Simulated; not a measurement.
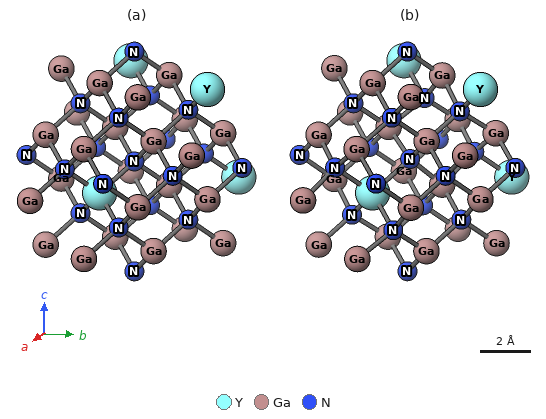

The structure of a defect cell of composition YGa$_{7}$N$_{8}$ before (left) and after (right) a relaxation, at one scale.

A ball-and-stick model of the atoms within 5.0 Å of the atom that moves most (axes of the conventional cell (4 times the calculation's cell) (origin shifted)), seen slightly off an axis. Lengths and directions refer to the drawn axes.

Case: Y on a Ga site (a), charge +0, atoms relaxed at the host's cell.

These are results of DFT PBE, scalar-relativistic, plane waves, PAW, not measurements.

The input:
```yaml
crystal:
  lattice:
    - [0.0, 4.5484769843, -4.5484769843]
    - [4.5484769843, 4.5484769843, 0.0]
    - [4.5484769843, 0.0, -4.5484769843]
  atoms:
    - { symbol: "Y", position: [0.0, 0.0, 0.5] }
    - { symbol: Ga, position: [0.0, 0.5, 0.5] }
    - { symbol: Ga, position: [0.5, 0.0, 0.5] }
    - { symbol: Ga, position: [0.5, 0.5, 0.5] }
    - { symbol: Ga, position: [0.0, 0.0, 1.0] }
    - { symbol: Ga, position: [0.0, 0.5, 1.0] }
    - { symbol: Ga, position: [0.5, 0.0, 1.0] }
    - { symbol: Ga, position: [0.5, 0.5, 1.0] }
    - { symbol: "N", position: [0.125, 0.125, 0.125] }
    - { symbol: "N", position: [0.125, 0.625, 0.125] }
    - { symbol: "N", position: [0.625, 0.125, 0.125] }
    - { symbol: "N", position: [0.625, 0.625, 0.125] }
    - { symbol: "N", position: [0.125, 0.125, 0.625] }
    - { symbol: "N", position: [0.125, 0.625, 0.625] }
    - { symbol: "N", position: [0.625, 0.125, 0.625] }
    - { symbol: "N", position: [0.625, 0.625, 0.625] }
  host:
    lattice:
      - [0.0, 2.2742384922, 2.2742384922]
      - [2.2742384922, 0.0, 2.2742384922]
      - [2.2742384922, 2.2742384922, 0.0]
    atoms:
      - { symbol: Ga, position: [0.0, 0.0, 0.0] }
      - { symbol: "N", position: [0.75, 0.75, 0.75] }
basis:
  ecutwfc: 420
  xc_grid: 2
kpoints:
  mp_grid: { grid: [4, 4, 4], shift: [0.0, 0.0, 0.0] }
hamiltonian:
  xc: pbe
scf:
  occupations: { method: gaussian, width: 0.01 }
output:
  forces: true
  stress: false
  eigenvalues: true
  charged_corrections:
    defect_position: [0.0, 0.0, 0.5]
    epsilon: [[10.9988, 0.0, 0.0], [0.0, 10.9988, 0.0], [0.0, 0.0, 10.9988]]
  write_density: true
  write_potential: true
  elf: true
  volumetric_format: npy
relax:
  adjacent_minimum: "off"
  f_tol: 0.025
  max_steps: 45
```

Launched with:
```bash
dft run input.yaml --threads 4 --pin off --max-ram 8192MiB --backend cpu --events-out ev --progress --plain --runs-dir out
```

**Summarise the run.**

The energy falls by 1.549 eV per cell of the calculation in 3 geometry steps. The largest force component goes from 3 to 0.0015 eV/Å. The largest moves, 0.15 Å, are those of N9, N13, N14 and N15. N9 goes along [−1 1 1]. By element the largest moves are N 0.15 Å, Ga 0.02 Å. Y stays in place. The cell stays as it was. Some distances before and after: Y1–N13 1.970 → 2.123 Å, Ga2–N13 1.970 → 1.914 Å, Ga2–N10 1.970 → 1.978 Å. Bond angles that change, for instance: N9–Ga7–N15 109.5° → 101.6°, Y1–N15–Ga3 109.5° → 105.5°, Ga3–N15–Ga4 109.5° → 113.1°.

Limits of the set-up: the periodic images lie only 6.4 Å apart, so the values are limited by the cell's size.

Cost: the PBE relaxation behind this (16 atoms in its input) took 20 s of wall time on 4 threads of Arm Neoverse V1, with a peak memory of 0.69 GiB. The machine was shared, and the program was a development build.
